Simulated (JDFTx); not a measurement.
## Energy of AlAs along an even scaling of the cell

System: AlAs (2 atoms in the cell).
Method: Kohn-Sham DFT of a periodic cell, PBEsol, PseudoDojo-SR-PBEsol-0.4.1-standard, no spin polarisation (JDFTx 1.7.0 (patched build)).

The 7 runs differ only in the geometry, by an even scaling of the cell at fixed fractional positions. The structure derives from an entry of the Crystallography Open Database.

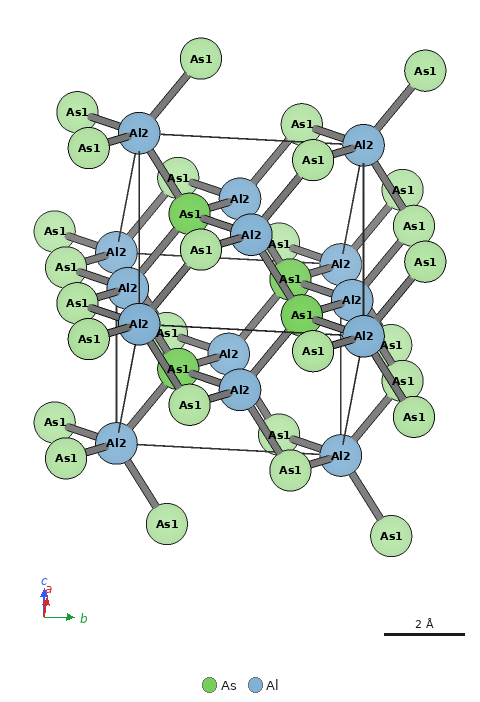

Figure 1. The structure of run 4 (ball-and-stick view of the cell 4 times as large as that of the calculation, set on its symmetry axes, seen at an oblique angle; neighbours outside the cell are drawn fainter; atoms are numbered from 1 in the order of the input). An atom can appear more than once, as a periodic image.

### Input of run 4
```
lattice \
    0.0000000000     5.3486808231     5.3486808231 \
    5.3486808231     0.0000000000     5.3486808231 \
    5.3486808231     5.3486808231     0.0000000000
coords-type Lattice
ion As     0.7500000000     0.7500000000     0.7500000000 1
ion Al     0.0000000000     0.0000000000     0.0000000000 1

ion-species pseudo/As.upf
ion-species pseudo/Al.upf
elec-cutoff 42 336
elec-ex-corr gga-PBEsol
kpoint-folding 8 8 8
elec-smearing Fermi 0.0018374661
elec-n-bands 15
electronic-SCF nIterations 100 energyDiffThreshold 1e-09
electronic-minimize nIterations 30 energyDiffThreshold 1e-7
forces-output-coords Cartesian

dump-name run.$VAR
dump End Ecomponents EigStats BandEigs Kpoints Forces Stress
```

Command:
```bash
jdftx -c 1 -i AlAs.in -o AlAs.out
```

Lattice vectors (Å) and fractional positions of run 4:
```
   0.000000    2.830400    2.830400
   2.830400    0.000000    2.830400
   2.830400    2.830400    0.000000
As  0.750000  0.750000  0.750000
Al  0.000000  0.000000  0.000000
```

Run 6 differs from it as follows:
```diff
-    0.0000000000     5.3486808231     5.3486808231 \
-    5.3486808231     0.0000000000     5.3486808231 \
-    5.3486808231     5.3486808231     0.0000000000
+    0.0000000000     5.4190662740     5.4190662740 \
+    5.4190662740     0.0000000000     5.4190662740 \
+    5.4190662740     5.4190662740     0.0000000000
```

### Results, with one run withheld

```tsv
run	volume per atom (Å³)	free energy per atom, from the lowest run given (meV)	pressure (GPa)	gap on the mesh (eV)
1	21.314	25.49	5.75	1.21
2	21.768	11.99	3.82	1.25
3	22.221	3.66	2.09	1.29
4	22.675	0.00	0.52	1.33
5	23.128	0.55	−0.89	1.36
6	23.582	?	?	?
7	24.035	12.63	−3.30	1.42
```

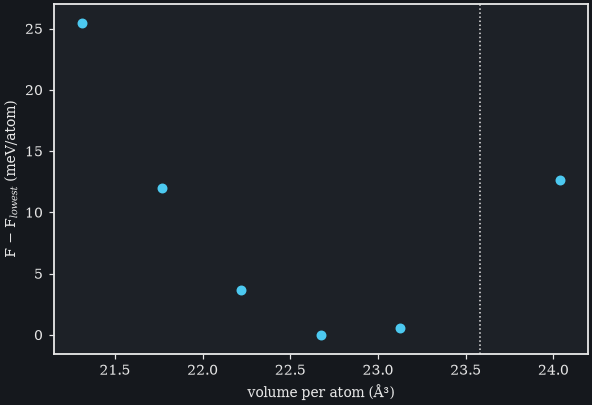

Figure 2. Free energy per atom of the runs given; the dotted line marks run 6.

Fit the runs given and predict run 6.

A cubic polynomial in V^(−2/3) (the Birch–Murnaghan form), fitted to the 6 runs given, misses them by at most 0.01 meV per atom. With x = V^(−2/3) − 0.12549 Å⁻², it reads F = 0.92712 + 1888.7 x + 7.5023e+05 x² + 5.8915e+05 x³ (meV per atom). At run 6 it gives 4.88 meV per atom, and the run itself gives 4.88. The slope of the fit gives a pressure −dF/dV of −2.16 GPa there, and the run prints −2.16 GPa. The fit has its minimum at 22.838 Å³ per atom, where V d²F/dV² gives 72 GPa: the bulk modulus at this level, since symmetry fixes the shape and the positions. The gap on the mesh goes, without turning, from 1.21 eV in run 1 to 1.42 eV in run 7; run 6 has 1.39 eV. These are gaps of this functional on this mesh, which can miss the band edges; they aren't the measured gap.

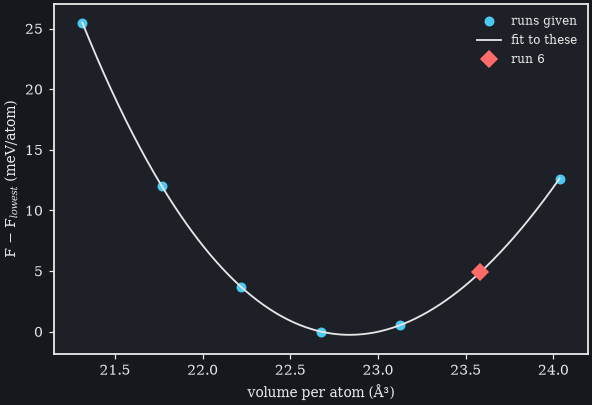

Figure 3. The fit and the withheld run.

### Some lines of the output (run 6)
```
[...]
unit cell volume = 318.276
     Etot =      -98.1030203208155172
        F =      -98.1030203215373149
	HOMO-LUMO gap: +0.051089
	Optical gap  : +0.060670 at state 0 ( [ +0.000000 +0.000000 +0.000000 ] spin 0 )
```

Time and hardware: 7 timed runs behind this (PBEsol equation of state; inputs of 2 atoms) needed 88 to 97 s of wall time each (median 95 s), on one thread of Arm Neoverse V2. The hosts were shared, so the times are rough.
